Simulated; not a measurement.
# Run report: TiAl, geometry relaxation

System: TiAl (Pm-3m, 2 atoms in the cell).
Method: DFT PBE, scalar-relativistic, plane waves, PAW, no spin polarisation.

The structure derives from an entry of the Crystallography Open Database. Figures and captions count atoms from 1; the log counts them from 0 in places.

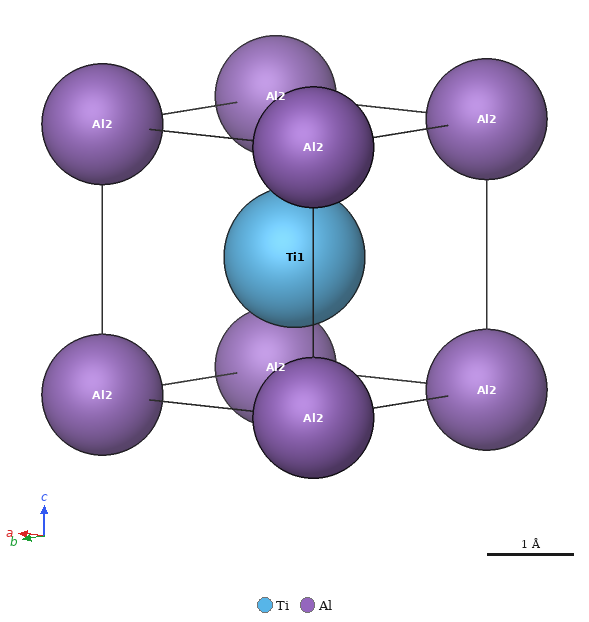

**Figure 1.** The structure as given in the input (spheres-only view of the cell of the calculation, seen at an oblique angle; atoms are numbered from 1 in the order of the input).

Key numbers

- outcome: converged
- space group (tolerance 0.01 Å): Pm-3m (221)
- electrons treated: 15
- free energy: −3037.7053 eV
- Fermi energy: 11.373 eV
- gap on the k-point mesh: none (metallic)
- pressure: 0.00 GPa
- final volume: 32.35 Å³
- largest force (length of the vector) at the end: under 0.001 eV/Å
- final cell: a = 3.186 Å, b = 3.186 Å, c = 3.186 Å, α = 90.00°, β = 90.00°, γ = 90.00°
- hardware: 2 threads of AMD EPYC (Zen 5), 32 GiB of memory available, shared host
- wall time: 2.7 s (CPU time 5 s)
- peak memory: 0.42 GiB

Input file
```yaml
crystal:
  lattice:
    - [3.1842827055, 0.0, 0.0]
    - [0.0, 3.1842827055, 0.0]
    - [0.0, 0.0, 3.1842827055]
  atoms:
    - { symbol: Ti, position: [0.5, 0.5, 0.5] }
    - { symbol: Al, position: [0.0, 0.0, 0.0] }
basis:
  ecutwfc: 420
kpoints:
  mp_grid: { grid: [14, 14, 14] }
hamiltonian:
  xc: pbe
scf:
  occupations: { method: gaussian, width: 0.1 }
output:
  forces: true
  stress: true
  eigenvalues: true
relax:
  adjacent_minimum: "off"
  f_tol: 0.005
  max_steps: 80
  cell: { stress_tol: 0.05 }
```

Command:
```bash
dft run input.yaml --threads 2 --pin off --max-ram 5120MiB --backend cpu --events-out ev --progress --plain --runs-dir out
```

What the program printed
```
Engine: dft, x86_64-unknown-linux-gnu
Pseudopotentials: kind: paw
Pseudopotential: Ti, paw, valence charge 12, recommended cutoff 420 eV (normal), Ti.paw
Pseudopotential: Al, paw, valence charge 3, recommended cutoff 420 eV (normal), Al.paw
Functional definition: PBE
  parameter kappa = 0.804
  parameter beta = 0.06672455060314922
  exchange = pbe_x(kappa = kappa, mu = beta*pi^2/3)
  correlation = pbe_c(beta = beta)
Crystal: 2 atoms, lattice volume = 32.288 Å³
Basis set: ecut = 420 eV, 619 PW (Γ), exchange–correlation on 48×48×48 points (8 copies of the dense FFT grid, shifted against one another)
Bands: 12, of which v1, the nominal top of the filled ones, is band 8 counted from 1 (7 counted from 0)
Symmetry: 48 space group operations
Space group: Pm-3m (ITA 221), of the structure as read, at distance tolerance 3.2e-5 Å
k-points: 120 of 2744
Non-local potential: Ti, projectors of the file, l = 0: 3, l = 1: 2, l = 2: 3, l = 3: 1
Non-local potential: Al, projectors of the file, l = 0: 2, l = 1: 2, l = 2: 1
PAW form: soft (Blöchl's): semilocal exchange-correlation on the pseudo side does not see the compensation charge
PAW one-centre angular grid: Ti, 590 points (default); XC on 64 Gauss nodes
PAW one-centre angular grid: Al, 110 points (default); XC on 64 Gauss nodes
Initial density: superposition of atomic densities (neutral atoms: chi_scale 0, normalization atom), corrected by the library's trained network
Initial wavefunctions: pseudopotential atomic-orbital guess
Functional: x = pbe(κ = 0.804, μ = 0.2195149727645171), c = pbe(β = 0.06672455060314922)
SCF iter   1: F=—  HF=-3037.710334 eV  |F-HF|=—  |Δ(HF+E_count)|=         —  Δρ=7.20e-3  dr2=2.23e-2  ethr=1.77e-3  ⟨swp⟩=5.0  Hψ=7334  notcnv=0
preconditioner: auto → none  [metal: Δε(μ)=0.007 eV  Ē_g=5.264 eV  σ=0.100 eV  W_gap=0.04  n_scr=6 (ndim 8)  ℏωp=17.3 eV  f_vac=0.000  D(μ)=2.48/eV (n_scr^D=26)  sad-step TF]
SCF iter   2: F=—  HF=-3037.707699 eV  |F-HF|=—  |Δ(HF+E_count)|=   2.63e-3  Δρ=4.59e-3  dr2=1.06e-2  ethr=1.49e-4  ⟨swp⟩=1.0  Hψ=2400  notcnv=0
SCF iter   3: F=—  HF=-3037.705270 eV  |F-HF|=—  |Δ(HF+E_count)|=   2.43e-3  Δρ=4.46e-4  dr2=2.41e-5  ethr=7.04e-5  ⟨swp⟩=2.1  Hψ=1687  notcnv=0  defer=1
SCF iter   4: F=—  HF=-3037.705264 eV  |F-HF|=—  |Δ(HF+E_count)|=   5.71e-6  Δρ=1.33e-4  dr2=4.61e-6  ethr=1.61e-7  ⟨swp⟩=2.4  Hψ=2205  notcnv=0  defer=1
iter 5 did not close the SCF: its close was put off for the readings that it lacked (scf_convergence_deferred on its scf_iter line)
SCF iter   5: F=-3037.705263 eV  HF=-3037.705263 eV  |F-HF|=2.93e-9  |Δ(HF+E_count)|=   1.12e-6  Δρ=7.52e-6  dr2=7.73e-9  ethr=3.07e-8  ⟨swp⟩=3.0  Hψ=2350  notcnv=0  defer=1
SCF iter   6: F=-3037.705263 eV  HF=-3037.705263 eV  |F-HF|=9.00e-11  |Δ(HF+E_count)|=   5.84e-9  Δρ=8.63e-7  dr2=6.23e-11  ethr=5.15e-11  ⟨swp⟩=2.6  Hψ=4586  notcnv=0
the search or the solves at the SCF's close seem to have found levels that the self-consistency loop had missed (the run counts 1). By its estimate they hold under 1e-12 electrons; where the run keeps them, the occupations were computed again with them
SCF 1 converged in 6 iterations: F = -3037.705263 eV  dr2 = 6.23e-11
  greatest PAW one-centre occupation: 0.999 electrons in one spin orbital (limit 2), on the Ti atom at site 0 (counted from 0), in its partial waves of l = 0
relax step   1: F+E_penalty+E_count = -3037.70526280 eV  Δ(F+E_penalty+E_count) = +0.000e0 eV  max|allowed force component| = 3.318e-29 eV/Å  Δτ_max = 0.0000 Å  P = +0.213 GPa  Ω = 32.288 Å³  (6 SCF iters, dr2 threshold 1.00e-7 eV, accepted)
Crystal: 2 atoms, lattice volume = 32.381 Å³
Initial density: handed on by an earlier stage of this run
Initial wavefunctions: those handed on with the density
iter 1 solved again at ethr=1.94e-8 eV; its pass at ethr=3.10e-3 eV (dr2=2.91e-6 eV) is discarded
SCF iter   1: F=—  HF=-3037.705296 eV  |F-HF|=—  |Δ(HF+E_count)|=         —  Δρ=1.13e-4  dr2=4.16e-6  ethr=1.94e-8  ⟨swp⟩=2.0  Hψ=8930  notcnv=0
preconditioner: auto → none  [metal: Δε(μ)=0.014 eV  Ē_g=5.307 eV  σ=0.100 eV  W_gap=0.08  n_scr=6 (ndim 8)  ℏωp=17.3 eV  f_vac=0.000  D(μ)=2.46/eV (n_scr^D=26)]
SCF iter   2: F=—  HF=-3037.705272 eV  |F-HF|=—  |Δ(HF+E_count)|=   2.43e-5  Δρ=4.57e-5  dr2=5.46e-7  ethr=1.94e-8  ⟨swp⟩=2.3  Hψ=1815  notcnv=0
iter 3 did not close the SCF: its close was put off for the readings that it lacked (scf_convergence_deferred on its scf_iter line)
SCF iter   3: F=-3037.705272 eV  HF=-3037.705272 eV  |F-HF|=3.99e-9  |Δ(HF+E_count)|=   2.60e-7  Δρ=6.30e-6  dr2=8.51e-9  ethr=3.64e-9  ⟨swp⟩=2.0  Hψ=1686  notcnv=0
iter 4 did not close the SCF: its close was put off for the readings that it lacked (scf_convergence_deferred on its scf_iter line)
SCF iter   4: F=-3037.705272 eV  HF=-3037.705272 eV  |F-HF|=4.77e-11  |Δ(HF+E_count)|=  9.75e-10  Δρ=9.21e-7  dr2=1.23e-10  ethr=5.68e-11  ⟨swp⟩=2.5  Hψ=2046  notcnv=0
iter 5 did not close the SCF: its close was put off for the readings that it lacked (scf_convergence_deferred on its scf_iter line)
SCF iter   5: F=-3037.705272 eV  HF=-3037.705272 eV  |F-HF|=9.09e-13  |Δ(HF+E_count)|=  5.23e-11  Δρ=6.97e-8  dr2=6.83e-13  ethr=1.00e-12  ⟨swp⟩=1.7  Hψ=1755  notcnv=0
SCF iter   6: F=-3037.705272 eV  HF=-3037.705272 eV  |F-HF|=0.00e0  |Δ(HF+E_count)|=    0.00e0  Δρ=1.21e-8  dr2=2.65e-14  ethr=1.00e-12  ⟨swp⟩=1.0  Hψ=3360  notcnv=0
SCF 2 converged in 6 iterations: F = -3037.705272 eV  dr2 = 2.65e-14
relax step   2: F+E_penalty+E_count = -3037.70527191 eV  Δ(F+E_penalty+E_count) = -9.108e-6 eV  max|allowed force component| = 1.308e-29 eV/Å  Δτ_max = 0.0000 Å  P = -0.109 GPa  Ω = 32.381 Å³  energy of the carried Pulay correction = -2.098e-5 eV  (6 SCF iters, dr2 threshold 1.14e-7 eV, accepted)
Crystal: 2 atoms, lattice volume = 32.349 Å³
iter 1 solved again at ethr=2.17e-9 eV; its pass at ethr=3.10e-3 eV (dr2=3.26e-7 eV) is discarded
SCF iter   1: F=—  HF=-3037.705313 eV  |F-HF|=—  |Δ(HF+E_count)|=         —  Δρ=3.76e-5  dr2=4.55e-7  ethr=2.17e-9  ⟨swp⟩=2.0  Hψ=8930  notcnv=0
preconditioner: auto → none  [metal: Δε(μ)=0.014 eV  Ē_g=5.312 eV  σ=0.100 eV  W_gap=0.08  n_scr=6 (ndim 8)  ℏωp=17.3 eV  f_vac=0.000  D(μ)=2.45/eV (n_scr^D=26)]
SCF iter   2: F=—  HF=-3037.705290 eV  |F-HF|=—  |Δ(HF+E_count)|=   2.31e-5  Δρ=1.55e-5  dr2=6.31e-8  ethr=2.17e-9  ⟨swp⟩=2.0  Hψ=1862  notcnv=0
iter 3 did not close the SCF: its close was put off for the readings that it lacked (scf_convergence_deferred on its scf_iter line)
SCF iter   3: F=-3037.705290 eV  HF=-3037.705290 eV  |F-HF|=1.28e-10  |Δ(HF+E_count)|=   2.94e-8  Δρ=2.02e-6  dr2=9.18e-10  ethr=4.21e-10  ⟨swp⟩=2.1  Hψ=1697  notcnv=0
iter 4 did not close the SCF: its close was put off for the readings that it lacked (scf_convergence_deferred on its scf_iter line)
SCF iter   4: F=-3037.705290 eV  HF=-3037.705290 eV  |F-HF|=3.64e-12  |Δ(HF+E_count)|=  8.19e-11  Δρ=2.50e-7  dr2=9.89e-12  ethr=6.12e-12  ⟨swp⟩=2.7  Hψ=1918  notcnv=0
iter 5 did not close the SCF: its close was put off for the readings that it lacked (scf_convergence_deferred on its scf_iter line)
SCF iter   5: F=-3037.705290 eV  HF=-3037.705290 eV  |F-HF|=0.00e0  |Δ(HF+E_count)|=  5.46e-12  Δρ=4.07e-8  dr2=3.72e-13  ethr=1.00e-12  ⟨swp⟩=1.0  Hψ=1440  notcnv=0
iter 6 did not close the SCF: its close was put off for the readings that it lacked (scf_convergence_deferred on its scf_iter line)
SCF iter   6: F=-3037.705290 eV  HF=-3037.705290 eV  |F-HF|=0.00e0  |Δ(HF+E_count)|=  9.09e-13  Δρ=1.02e-8  dr2=3.92e-14  ethr=1.00e-12  ⟨swp⟩=1.0  Hψ=1440  notcnv=0
SCF iter   7: F=-3037.705290 eV  HF=-3037.705290 eV  |F-HF|=9.09e-13  |Δ(HF+E_count)|=  9.09e-13  Δρ=7.21e-10  dr2=5.20e-17  ethr=1.00e-12  ⟨swp⟩=1.0  Hψ=3360  notcnv=0
SCF 3 converged in 7 iterations: F = -3037.705290 eV  dr2 = 5.20e-17
relax step   3: F+E_penalty+E_count = -3037.70528974 eV  Δ(F+E_penalty+E_count) = -1.784e-5 eV  max|allowed force component| = 2.654e-30 eV/Å  Δτ_max = 0.0000 Å  P = -0.000 GPa  Ω = 32.349 Å³  energy of the carried Pulay correction = -1.388e-5 eV  (7 SCF iters, dr2 threshold 2.96e-8 eV, accepted)
Initial wavefunctions: pseudopotential atomic-orbital guess (no wavefunctions were taken with the density)
iter 1 solved again at ethr=4.28e-10 eV; its pass at ethr=3.10e-3 eV (dr2=6.42e-8 eV) is discarded
SCF iter   1: F=—  HF=-3037.705325 eV  |F-HF|=—  |Δ(HF+E_count)|=         —  Δρ=2.59e-6  dr2=2.10e-9  ethr=4.28e-10  ⟨swp⟩=3.1  Hψ=11980  notcnv=0
SCF iter   2: F=—  HF=-3037.705302 eV  |F-HF|=—  |Δ(HF+E_count)|=   2.30e-5  Δρ=1.60e-6  dr2=1.08e-9  ethr=1.40e-11  ⟨swp⟩=2.1  Hψ=2391  notcnv=0
SCF iter   3: F=—  HF=-3037.705302 eV  |F-HF|=—  |Δ(HF+E_count)|=  1.36e-10  Δρ=1.05e-6  dr2=4.01e-10  ethr=7.17e-12  ⟨swp⟩=1.0  Hψ=1442  notcnv=0
SCF iter   4: F=—  HF=-3037.705302 eV  |F-HF|=—  |Δ(HF+E_count)|=  2.96e-11  Δρ=2.95e-7  dr2=4.75e-11  ethr=2.67e-12  ⟨swp⟩=2.0  Hψ=1857  notcnv=0
iter 5 did not close the SCF: its close was put off for the readings that it lacked (scf_convergence_deferred on its scf_iter line)
SCF iter   5: F=-3037.705302 eV  HF=-3037.705302 eV  |F-HF|=1.27e-11  |Δ(HF+E_count)|=  6.37e-12  Δρ=1.84e-7  dr2=1.74e-11  ethr=1.00e-12  ⟨swp⟩=1.0  Hψ=1440  notcnv=0
iter 6 did not close the SCF: its close was put off for the readings that it lacked (scf_convergence_deferred on its scf_iter line)
SCF iter   6: F=-3037.705302 eV  HF=-3037.705302 eV  |F-HF|=2.73e-12  |Δ(HF+E_count)|=  2.27e-12  Δρ=7.76e-8  dr2=2.94e-12  ethr=1.00e-12  ⟨swp⟩=1.0  Hψ=1440  notcnv=0
iter 7 did not close the SCF: its close was put off for the readings that it lacked (scf_convergence_deferred on its scf_iter line)
SCF iter   7: F=-3037.705302 eV  HF=-3037.705302 eV  |F-HF|=4.55e-13  |Δ(HF+E_count)|=  9.09e-13  Δρ=2.92e-8  dr2=4.06e-13  ethr=1.00e-12  ⟨swp⟩=1.0  Hψ=1440  notcnv=0
iter 8 did not close the SCF: its close was put off for the readings that it lacked (scf_convergence_deferred on its scf_iter line)
SCF iter   8: F=-3037.705302 eV  HF=-3037.705302 eV  |F-HF|=9.09e-13  |Δ(HF+E_count)|=  9.09e-13  Δρ=9.10e-9  dr2=3.95e-14  ethr=1.00e-12  ⟨swp⟩=1.0  Hψ=1440  notcnv=0
SCF iter   9: F=-3037.705302 eV  HF=-3037.705302 eV  |F-HF|=0.00e0  |Δ(HF+E_count)|=  9.09e-13  Δρ=1.33e-9  dr2=8.01e-16  ethr=1.00e-12  ⟨swp⟩=2.1  Hψ=3787  notcnv=0
SCF 4 converged in 9 iterations: F = -3037.705302 eV  dr2 = 8.01e-16
relax step   4: F+E_penalty+E_count = -3037.70530232 eV  Δ(F+E_penalty+E_count) = -1.257e-5 eV  max|allowed force component| = 2.646e-30 eV/Å  Δτ_max = 0.0000 Å  P = +0.000 GPa  Ω = 32.349 Å³  stress off target by 2.42e-4 GPa  SCF on the basis re-selected at this cell (its energy is not comparable with the rows above)  (9 SCF iters)
```

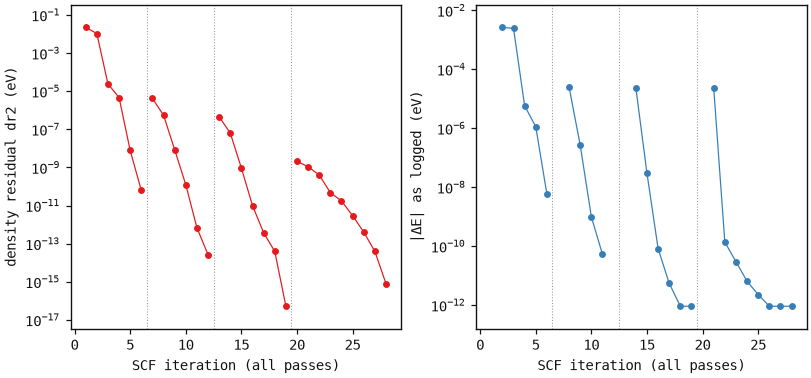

**Figure 2.** Convergence of the self-consistent field: density residual dr2 and size of the energy change against the SCF iteration. The dotted lines part the SCF passes of the relaxation: geometry steps, rejected trials and re-solves on a re-selected basis. The passes take 6, 6, 7 and 9 iterations.

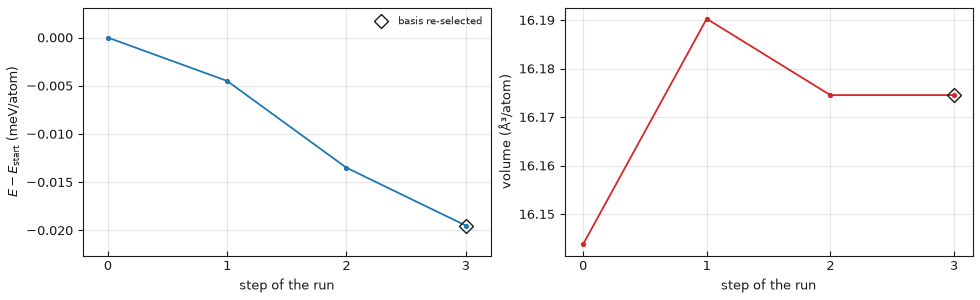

**Figure 3.** Progress of the relaxation, step by step (the first geometry is step 0 here and step 1 in the log). The atoms keep their places relative to the cell (all moves are under 0.005 Å). The volume changes by +0.2 %, with a = b = c 3.184 → 3.186 Å (+0.1 %). The space group stays Pm-3m (No. 221). Over 2 geometry steps the energy falls by next to nothing (0.0 meV per atom). All forces vanish by symmetry, so only the cell relaxes. The pressure goes from 0.21 to 0.00 GPa. A last SCF at the same geometry on a re-selected plane-wave basis shifts the energy by next to nothing (0.0 meV per atom).

```
basis re-selected at this cell: Δ(F+E_penalty+E_count) = -1.257e-5 eV, ΔP = +0.001 GPa vs the last step (what re-selecting the basis moved, of the pressure what is left beyond the Pulay correction that the steps carried, after the strain that the cell walked since its last selection, with what the two solves' SCF thresholds leave and, on support functions, any second-order correction that the steps lacked; it is no measure of the basis error at this ecutwfc). This SCF's stress stands 2.42e-4 GPa from its target on what of the cell is left free (relax.cell.stress_tol is 5.00e-2 GPa) and its largest allowed force component is 2.65e-30 eV/Å (relax.f_tol is 5.00e-3 eV/Å): within both
SCF converged after 9 iterations
Free energy (F): -3037.705302 eV
Harris-Foulkes:  -3037.705302 eV  (|F-HF|=0.00e0)
Internal energy: -3037.693028 eV  (E = F + TS)
E sigma→0 (E₀):  -3037.699165 eV
Entropy (-TS):   -0.012274 eV (-6.137 meV/atom)
Fermi energy:    11.373385 eV
--- Per-component energies (eV) ---
  E_band       = -163.772464
  E_kinetic    = 296.311067
  E_local      = -1024.778251  (includes V_loc(G=0)·N_el)
  E_nonlocal   = 19.278237
  E_hartree    = 436.131613
  E_xc         = -137.682866
  E_vxc        = -151.530688  (∫ρ·V_xc dr)
  E_paw        = -1515.570083  (= ΣΔE_a)
  E_vpaw       = -175.316177  (= ΣTr[D̂ρ^β])
  E_aug_tail   = 0.000123  (compensation charges beyond the density's cutoff)
  E_ewald      = -1111.382868
  E_smearing   = -0.012274  (= −TS)
  E_closure    = 0.000000  (closes the sum)
  Σ components = -3037.705302   (vs F -3037.705302, Δ=0.00e0)
--- Forces (eV/Å), atoms counted from 1 ---
  atom   1  Ti     0.00000000    -0.00000000    -0.00000000
  atom   2  Al    -0.00000000    -0.00000000     0.00000000
  max |Σ_I F_I| component: 5.23e-30 eV/Å
--- Stress (GPa, compression-positive) ---
        0.000242       0.000000      -0.000000
        0.000000       0.000242       0.000000
       -0.000000       0.000000       0.000242
  P = ⅓ Tr σ = 0.0002 GPa (0.002 kbar)
--- Band table (eV; the first three rows and the last of 120) ---
  k-point 0: bands = ["-45.5195", "-21.7296", "-21.7296", "-21.7296", "2.1196", "9.9363", "9.9363", "13.1569", "13.1569", "13.1569", "15.7424", "15.7424"]
  k-point 1: bands = ["-45.5188", "-21.7379", "-21.7288", "-21.7288", "2.2007", "9.8947", "9.9727", "13.0146", "13.0146", "13.1666", "15.3934", "15.9440"]
  k-point 2: bands = ["-45.5168", "-21.7613", "-21.7268", "-21.7268", "2.4414", "9.7223", "10.0778", "12.6878", "12.6878", "13.1940", "14.7221", "16.4509"]
  k-point 119: bands = ["-45.4776", "-21.8526", "-21.8526", "-21.8526", "8.2928", "8.2928", "8.2928", "11.9518", "14.1346", "14.1346", "14.2488", "14.2488"]
--- Relaxed structure (3 steps of the walk, 3 accepted, 1 SCFs on fresh bases) ---
  F+E_penalty+E_count = -3037.70530232 eV   max|allowed force component| = 2.646e-30 eV/Å   (the final SCF, on the basis selected at the relaxed cell)
  cell:  # Å, volume = 32.3490 Å³
    - [3.186303682772906, -6.419766481290786e-35, 4.0123540508067415e-35]
    - [-6.419766481290786e-35, 3.186303682772906, -7.623472696532808e-35]
    - [4.0123540508067415e-35, -7.623472696532808e-35, 3.186303682772906]
  atoms:
    - { symbol: Ti, position: [0.5, 0.5, 0.5] }
    - { symbol: Al, position: [-1.0080396552493691e-35, 1.299426118087154e-36, 2.292016814049099e-48] }
```

Trajectory as extended XYZ (Å, eV, eV/Å), 4 frames, from step=1 to step=4
```
2
Lattice="3.1843 0.0000 0.0000 0.0000 3.1843 0.0000 0.0000 0.0000 3.1843" Properties=species:S:1:pos:R:3:forces:R:3 step=1 energy=-3037.70526 pressure_GPa=0.21
Ti    1.5921    1.5921    1.5921    0.0000   0.0000   0.0000
Al    0.0000    0.0000    0.0000    0.0000   0.0000   0.0000
2
Lattice="3.1873 0.0000 0.0000 0.0000 3.1873 0.0000 0.0000 0.0000 3.1873" Properties=species:S:1:pos:R:3:forces:R:3 step=2 energy=-3037.70527 pressure_GPa=-0.11
Ti    1.5937    1.5937    1.5937    0.0000   0.0000   0.0000
Al    0.0000    0.0000    0.0000    0.0000   0.0000   0.0000
2
Lattice="3.1863 0.0000 0.0000 0.0000 3.1863 0.0000 0.0000 0.0000 3.1863" Properties=species:S:1:pos:R:3:forces:R:3 step=3 energy=-3037.70529 pressure_GPa=-0.00
Ti    1.5932    1.5932    1.5932    0.0000   0.0000   0.0000
Al    0.0000    0.0000    0.0000    0.0000   0.0000   0.0000
2
Lattice="3.1863 0.0000 0.0000 0.0000 3.1863 0.0000 0.0000 0.0000 3.1863" Properties=species:S:1:pos:R:3:forces:R:3 step=4 energy=-3037.70530 pressure_GPa=0.00
Ti    1.5932    1.5932    1.5932    0.0000   0.0000   0.0000
Al    0.0000    0.0000    0.0000    0.0000   0.0000   0.0000
```
